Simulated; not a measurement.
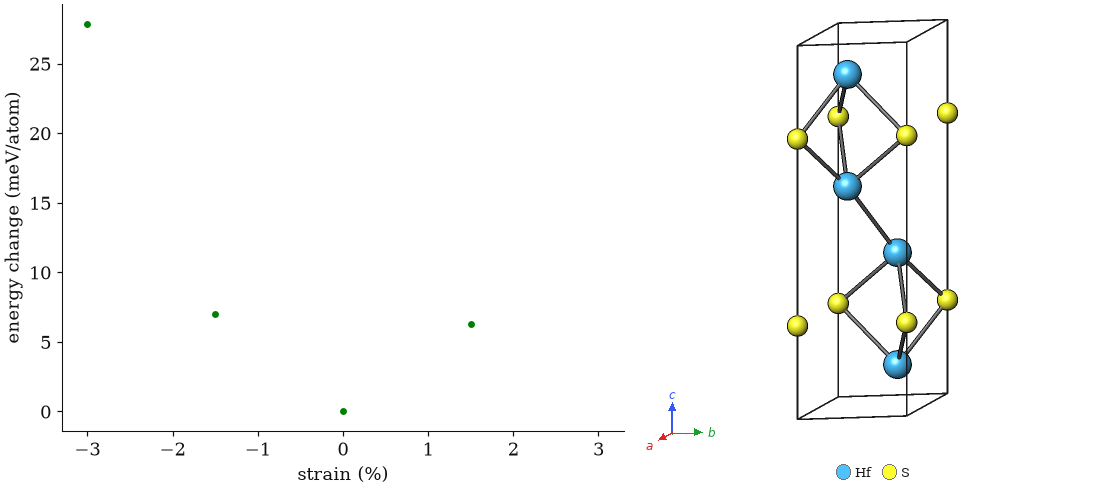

The plot gives the computed energy change against strain for Hf₂S, space group P6_3/mmc (No. 194). The cell is drawn beside the plot.

Structure:
```yaml
crystal:
  lattice:
    - [3.38143, 0.00000, 0.00000]
    - [-1.69071, 2.92840, 0.00000]
    - [0.00000, 0.00000, 11.74095]
  atoms:
    - { symbol: Hf, position: [0.66667, 0.33333, 0.89973] }
    - { symbol: Hf, position: [0.33333, 0.66667, 0.39973] }
    - { symbol: Hf, position: [0.66667, 0.33333, 0.60027] }
    - { symbol: Hf, position: [0.33333, 0.66667, 0.10027] }
    - { symbol: S, position: [0.00000, 0.00000, 0.75000] }
    - { symbol: S, position: [0.00000, 0.00000, 0.25000] }
```

Computed with an electronic-structure code: energy, stress and cell of a relaxed crystal along a series of strains, atoms and what the cell freedom names relaxed within the symmetry; plane waves with PAW datasets, Γ-centred k mesh; energies extrapolated to zero smearing. Level: r2SCAN, no spin polarisation.

wave cutoff 500 eV; k mesh 12×12×4; occupations Gaussian; smearing width 0.1 eV; strain kind biaxial in the ab plane; cell freedom length and tilt of c free.

The point at strain 3.0 % is left out of the plot. What does the calculation give there?

```
strain (%)  energy change (meV/atom)
       3.0                     25.40
```

Wall times with 6 atoms in the input: r2SCAN single point, 28 s on one thread of Intel Xeon 6975P-C (Granite Rapids); r2SCAN cell relaxation (4 runs), 3.1 to 4.1 min each on one thread of AMD EPYC 7R43 (Zen 3). This isn't a like-for-like benchmark. The hosts were shared with other jobs. The program was a development build.
